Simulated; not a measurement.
# Nb2AsC (P6_3/mmc): band structure with PBEsol

Aim: the band structure of Nb2AsC with PBEsol.

Program: an electronic-structure code. These are calculated values, not measurements. Logs are shortened: lines on timing, memory, paths and dates and some standing lists are left out, and cuts for length are marked.

### Step 1. The crystal as given

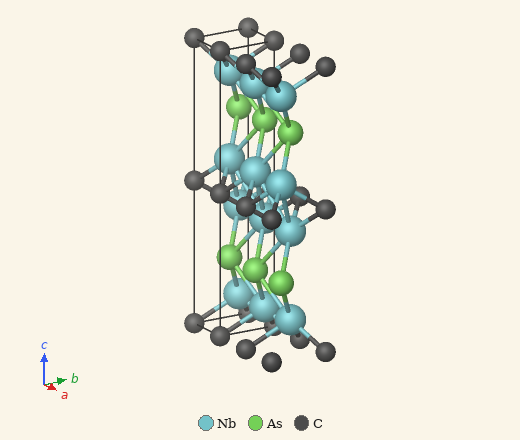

The structure, seen slightly off an axis (niobium teal, arsenic green, carbon dark grey).

The cell comes from a database or a generator and needn't be the stable form of this composition.

### Step 2. Band structure, PBEsol

Input file input.yaml:

```yaml
crystal:
  lattice:
    - [3.3572416771, 0.0, 0.0]
    - [-1.6786208385, 2.907456579, 0.0]
    - [0.0, 0.0, 11.93195637]
  atoms:
    - { symbol: Nb, position: [0.3333333333, 0.6666666667, 0.09466616] }
    - { symbol: Nb, position: [0.6666666667, 0.3333333333, 0.59466616] }
    - { symbol: Nb, position: [0.6666666667, 0.3333333333, 0.90533384] }
    - { symbol: Nb, position: [0.3333333333, 0.6666666667, 0.40533384] }
    - { symbol: As, position: [0.3333333333, 0.6666666667, 0.75] }
    - { symbol: As, position: [0.6666666667, 0.3333333333, 0.25] }
    - { symbol: C, position: [0.0, 0.0, 0.0] }
    - { symbol: C, position: [0.0, 0.0, 0.5] }
hamiltonian:
  xc: pbesol
  pseudopotentials: { kind: paw }
kpoints:
  mp_grid: { grid: [9, 9, 3] }
  band_path:
    path:
      - [[0.0, 0.0, 0.0], [0.5, 0.0, 0.0], [0.3333333333, 0.3333333333, 0.0], [0.0, 0.0, 0.0], [0.0, 0.0, 0.5], [0.5, 0.0, 0.5], [0.3333333333, 0.3333333333, 0.5], [0.0, 0.0, 0.5]]
      - [[0.5, 0.0, 0.5], [0.5, 0.0, 0.0]]
      - [[0.3333333333, 0.3333333333, 0.0], [0.3333333333, 0.3333333333, 0.5]]
    npoints: 10
scf:
  occupations: { method: fermi_dirac, width: 0.05 }
  n_extra_bands: 20
output:
  forces: true
  stress: true
  eigenvalues: true
  fatbands: true
```

Potentials or basis: built-in PAW.

Launch:

```sh
> dft run input.yaml --threads 4 --pin off --max-ram 11264MiB --backend cpu --events-out ev --progress --plain --runs-dir out
```

What it wrote:

```text
Warning: RAYON_NUM_THREADS=4 ignored (pool sized by the plan → 4); use --threads N
scf.n_extra_bands = 20 over 45 filled bands (N_el = 90.0): the run solves 65 bands
Engine: dft, aarch64-unknown-linux-gnu
Pseudopotentials: kind: paw
Pseudopotential: Nb, paw, valence charge 13, recommended cutoff 420 eV (normal), Nb.paw
Pseudopotential: As, paw, valence charge 15, recommended cutoff 420 eV (normal), As.paw
Pseudopotential: C, paw, valence charge 4, recommended cutoff 420 eV (normal), C.paw
Functional definition: PBEsol
  exchange = pbesol_x
  correlation = pbesol_c
Crystal: 8 atoms, lattice volume = 116.468 Å³
Basis set: ecut = 420 eV, 2283 PW (Γ), exchange–correlation on 48×48×160 points (8 copies of the dense FFT grid, shifted against one another)
Bands: 65, of which v1, the nominal top of the filled ones, is band 45 counted from 1 (44 counted from 0)
Symmetry: 24 space group operations
Space group: P63/mmc (ITA 194), of the structure as read, at distance tolerance 4.9e-5 Å
k-points: 24 of 243
Non-local potential: Nb, projectors of the file, l = 0: 3, l = 1: 2, l = 2: 2, l = 3: 1
Non-local potential: As, projectors of the file, l = 0: 2, l = 1: 2, l = 2: 3, l = 3: 1
Non-local potential: C, projectors of the file, l = 0: 2, l = 1: 2, l = 2: 1
PAW form: soft (Blöchl's): semilocal exchange-correlation on the pseudo side does not see the compensation charge
PAW frozen core: Nb, regenerated for the run's functional, and the local potential with it (the file was generated under x = pbe(κ = 0.804, μ = 0.2195149727645171), c = pbe(β = 0.06672455060314922))
PAW frozen core: As, regenerated for the run's functional, and the local potential with it (the file was generated under x = pbe(κ = 0.804, μ = 0.2195149727645171), c = pbe(β = 0.06672455060314922))
PAW frozen core: C, regenerated for the run's functional, and the local potential with it (the file was generated under x = pbe(κ = 0.804, μ = 0.2195149727645171), c = pbe(β = 0.06672455060314922))
PAW one-centre angular grid: Nb, 590 points (default); XC on 64 Gauss nodes
PAW one-centre angular grid: As, 590 points (default); XC on 64 Gauss nodes
PAW one-centre angular grid: C, 110 points (default); XC on 64 Gauss nodes
Initial density: superposition of atomic densities (neutral atoms: chi_scale 0, normalization atom), corrected by the library's trained network
Initial wavefunctions: pseudopotential atomic-orbital guess
Functional: x = pbesol(κ = 0.804, μ = 0.12345679012345678), c = pbesol(β = 0.046)
SCF iter   1: F=—  HF=-28107.041760 eV  |F-HF|=—  |Δ(HF+E_count)|=         —  Δρ=6.69e-3  dr2=7.21e-2  ethr=1.77e-3  ⟨swp⟩=5.4  Hψ=6011  notcnv=0  defer=85
preconditioner: auto → Kerker (q_TF=auto, 2.614 Å⁻¹)  [metal: Δε(μ)=0.057 eV  Ē_g=8.942 eV  σ=0.050 eV  W_gap=0.28  n_scr=38 (ndim 8)  ℏωp=21.2 eV  f_vac=0.000  D(μ)=3.82/eV (n_scr^D=38)]
SCF iter   2: F=—  HF=-28107.032402 eV  |F-HF|=—  |Δ(HF+E_count)|=   9.36e-3  Δρ=3.71e-3  dr2=2.63e-2  ethr=8.02e-5  ⟨swp⟩=1.0  Hψ=1805  notcnv=0  defer=151
SCF iter   3: F=—  HF=-28107.028144 eV  |F-HF|=—  |Δ(HF+E_count)|=   4.26e-3  Δρ=4.44e-4  dr2=7.80e-4  ethr=2.92e-5  ⟨swp⟩=2.0  Hψ=1818  notcnv=0  defer=151
SCF iter   4: F=—  HF=-28107.027975 eV  |F-HF|=—  |Δ(HF+E_count)|=   1.69e-4  Δρ=2.39e-4  dr2=2.30e-4  ethr=8.66e-7  ⟨swp⟩=2.0  Hψ=2264  notcnv=0  defer=151
SCF iter   5: F=—  HF=-28107.027917 eV  |F-HF|=—  |Δ(HF+E_count)|=   5.81e-5  Δρ=7.97e-5  dr2=9.82e-6  ethr=2.55e-7  ⟨swp⟩=2.0  Hψ=2310  notcnv=0  defer=151
SCF iter   6: F=—  HF=-28107.027888 eV  |F-HF|=—  |Δ(HF+E_count)|=   2.90e-5  Δρ=2.00e-5  dr2=9.21e-7  ethr=1.09e-8  ⟨swp⟩=2.0  Hψ=2304  notcnv=0  defer=151
SCF iter   7: F=-28107.027887 eV  HF=-28107.027887 eV  |F-HF|=1.71e-8  |Δ(HF+E_count)|=   2.37e-7  Δρ=4.54e-6  dr2=3.52e-8  ethr=1.11e-10  ⟨swp⟩=9.2  Hψ=6622  notcnv=0
SCF 1 converged in 7 iterations: F = -28107.027887 eV  dr2 = 3.52e-8
NSCF: frozen V_eff on 93 k-points
SCF converged after 7 iterations
Free energy (F): -28107.027887 eV
Harris-Foulkes:  -28107.027887 eV  (|F-HF|=1.71e-8)
Internal energy: -28106.997727 eV  (E = F + TS)
E sigma→0 (E₀):  -28107.012807 eV
Entropy (-TS):   -0.030161 eV (-3.770 meV/atom)
Fermi energy:    17.020232 eV
--- Per-component energies (eV) ---
  E_band       = -581.599337
  E_kinetic    = 1960.455169
  E_local      = -5784.455293  (includes V_loc(G=0)·N_el)
  E_nonlocal   = -801.563479
  E_hartree    = 2579.784995
  E_xc         = -953.835176
  E_vxc        = -1131.516498  (∫ρ·V_xc dr)
  E_paw        = -15846.004489  (= ΣΔE_a)
  E_vpaw       = 15.906942  (= ΣTr[D̂ρ^β])
  E_aug_tail   = 0.000068  (compensation charges beyond the density's cutoff)
  E_ewald      = -9264.109415
  E_core_change = 2.729894  (= ΣΔE_core)
  E_smearing   = -0.030161  (= −TS)
  E_closure    = -0.000000  (closes the sum)
  Σ components = -28107.027887   (vs F -28107.027887, Δ=0.00e0)
--- Forces (eV/Å), atoms counted from 1 ---
  atom   1  Nb     0.00000000    -0.00000000    -0.35676173
  atom   2  Nb    -0.00000000     0.00000000    -0.35676173
  atom   3  Nb    -0.00000000     0.00000000     0.35676173
  atom   4  Nb     0.00000000    -0.00000000     0.35676173
  atom   5  As     0.00000000    -0.00000000     0.00000000
  atom   6  As    -0.00000000     0.00000000     0.00000000
  atom   7  C      0.00000000    -0.00000000     0.00000000
  atom   8  C      0.00000000     0.00000000     0.00000000
  max |Σ_I F_I| component: 6.71e-17 eV/Å
--- Stress (GPa, compression-positive) ---
       -8.433358       0.000000       0.000000
       -0.000000      -8.433358       0.000000
        0.000000       0.000000      -6.695213
  P = ⅓ Tr σ = -7.8540 GPa (-78.540 kbar)
--- Band table (eV; the first three rows and the last of 24) ---
  k-point 0: bands = ["-38.4463", "-38.4437", "-38.3404", "-38.3377", "-18.7131", "-18.7131", "-18.7130", "-18.7130", "-18.7002", "-18.7002", "-18.7002", "-18.7002", "-18.6836", "-18.6836", "-14.9448", "-14.8882", "-14.4039", "-14.4039", "-14.3989", "-14.3989", "-14.3769", "-14.3141", "-14.2910", "-14.2910", "-14.2860", "-14.2860", "3.6239", "4.2443", "5.1986", "6.2645", "9.9990", "11.2583", "12.2513", "12.2513", "12.4390", "12.4390", "13.2172", "15.1857", "15.5312", "15.5312", "15.8820", "15.8820", "15.8886", "15.8886", "16.0892", "17.2749", "17.3326", "17.3326", "18.0121", "18.0121", "18.4460", "18.4460", "18.8486", "18.8644", "18.8644", "19.5777", "20.9417", "21.2915", "21.2915", "22.2493", "22.2493", "23.2974", "24.0025", "24.3754", "24.3754"]
  k-point 1: bands = ["-38.4456", "-38.4443", "-38.3397", "-38.3383", "-18.7131", "-18.7131", "-18.7130", "-18.7130", "-18.7002", "-18.7002", "-18.7002", "-18.7002", "-18.6836", "-18.6836", "-14.9318", "-14.9036", "-14.4027", "-14.4027", "-14.4002", "-14.4002", "-14.3600", "-14.3287", "-14.2897", "-14.2897", "-14.2872", "-14.2872", "3.7321", "4.0174", "5.5213", "6.0265", "10.2737", "10.8741", "12.2940", "12.2940", "12.3874", "12.3874", "13.6884", "14.5717", "15.6494", "15.6494", "15.8122", "15.8122", "16.0637", "16.0637", "16.5342", "16.6613", "16.6613", "17.0455", "18.4540", "18.4540", "18.7332", "18.7332", "19.0295", "19.0295", "19.0496", "19.4039", "20.2998", "20.2998", "21.3967", "22.4937", "23.1287", "23.1287", "24.0284", "24.0284", "24.2966"]
  k-point 2: bands = ["-38.4395", "-38.4370", "-38.3392", "-38.3366", "-18.7132", "-18.7132", "-18.7116", "-18.7116", "-18.7012", "-18.7011", "-18.7006", "-18.7005", "-18.6830", "-18.6830", "-14.9297", "-14.8752", "-14.4907", "-14.4711", "-14.4227", "-14.4171", "-14.3449", "-14.3220", "-14.3207", "-14.2924", "-14.2912", "-14.2868", "3.8416", "4.3934", "5.3325", "6.2152", "10.2666", "11.4739", "11.7439", "12.2204", "12.3527", "12.5258", "13.8749", "14.7431", "14.7674", "15.3111", "15.5139", "15.5159", "15.6740", "15.7952", "16.0370", "17.2522", "17.2972", "17.6194", "17.8144", "17.8630", "18.4071", "18.9512", "19.0148", "19.0221", "19.6302", "20.2584", "20.4628", "21.2405", "21.6095", "21.9181", "22.3115", "23.4690", "24.0832", "24.0871", "24.8243"]
  k-point 23: bands = ["-38.3553", "-38.3553", "-38.3531", "-38.3531", "-18.7084", "-18.7084", "-18.7068", "-18.7066", "-18.7060", "-18.7060", "-18.7052", "-18.7052", "-18.6786", "-18.6786", "-14.7862", "-14.7862", "-14.7653", "-14.7653", "-14.7544", "-14.7472", "-14.4650", "-14.4576", "-14.3767", "-14.3767", "-14.3501", "-14.3501", "6.1038", "6.1082", "6.2366", "6.2366", "11.5055", "11.5055", "11.7351", "11.7726", "12.2071", "12.2071", "12.6991", "12.6991", "13.3386", "13.4448", "13.4448", "13.5256", "15.6868", "16.5231", "16.6064", "16.6064", "17.6284", "17.6284", "18.9584", "18.9584", "19.0773", "19.6437", "19.6437", "20.1338", "21.1259", "21.1259", "21.4774", "21.6958", "21.9505", "22.1680", "23.0091", "23.0091", "23.9937", "23.9937", "25.7810"]
```

bands.tsv:

```text
[... 115 lines left out ...]
```

It took 11 s on 4 threads of Arm Neoverse V2, shared host; peak memory 0.66 GiB.

Results:

```yaml
Free_energy: -28107.0279 eV
Pressure: -7.9 GPa
Largest_force: 0.357 eV/Å
Band_gap_on_the_k_mesh: none (metal or under the smearing width)
```

Forces on the atoms (eV/Å):
```
Nb   0.000  0.000 -0.357
Nb   0.000  0.000 -0.357
Nb   0.000  0.000  0.357
Nb   0.000  0.000  0.357
As   0.000  0.000  0.000
As   0.000  0.000  0.000
C    0.000  0.000  0.000
C    0.000  0.000  0.000
```

Levels at the corners of the path, in eV from the Fermi level:
```csv
point,band 42,band 43,band 44,band 45,band 46,band 47,band 48,band 49
Γ,-1.14,-1.13,-1.13,-0.93,0.25,0.31,0.31,0.99
M,-2.78,-2.01,-0.89,1.20,1.29,1.34,1.61,1.62
K,-3.36,-1.71,-0.39,-0.39,0.21,0.59,0.59,1.27
Γ,-1.14,-1.13,-1.13,-0.93,0.25,0.31,0.31,0.99
A,-1.28,-0.71,-0.71,-0.71,-0.71,-0.21,-0.21,1.58
L,-2.98,-1.51,-1.51,1.30,1.30,1.53,1.53,1.94
H,-3.56,-0.95,-0.95,-0.42,-0.42,0.61,0.61,1.92
A,-1.28,-0.71,-0.71,-0.71,-0.71,-0.21,-0.21,1.58
L,-2.98,-1.51,-1.51,1.30,1.30,1.53,1.53,1.94
M,-2.78,-2.01,-0.89,1.20,1.29,1.34,1.61,1.62
K,-3.36,-1.71,-0.39,-0.39,0.21,0.59,0.59,1.27
H,-3.56,-0.95,-0.95,-0.42,-0.42,0.61,0.61,1.92
```

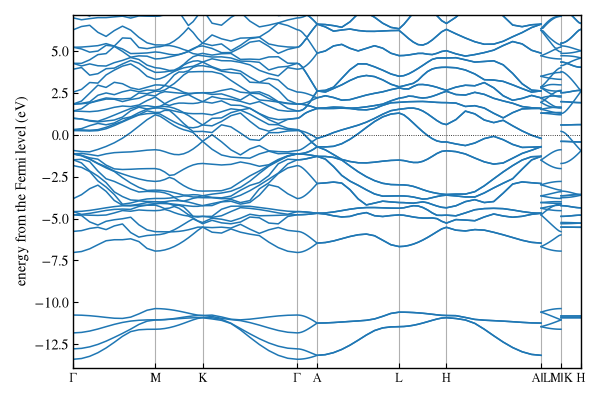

Bands along the path. Deeper bands lie below the picture.

### Step 3. For comparison

An earlier run on the cell as given: functional PBEsol; potentials or basis built-in PAW; cutoff 420 eV (not typed: the program's choice for these potentials); k mesh 9 × 9 × 3; occupations fermi-dirac, width 0.05 eV; no spin polarisation.

* Pressure: -7.9 GPa
* Largest force: 0.357 eV/Å
* Band gap on the k mesh: none (metal or under the smearing width)
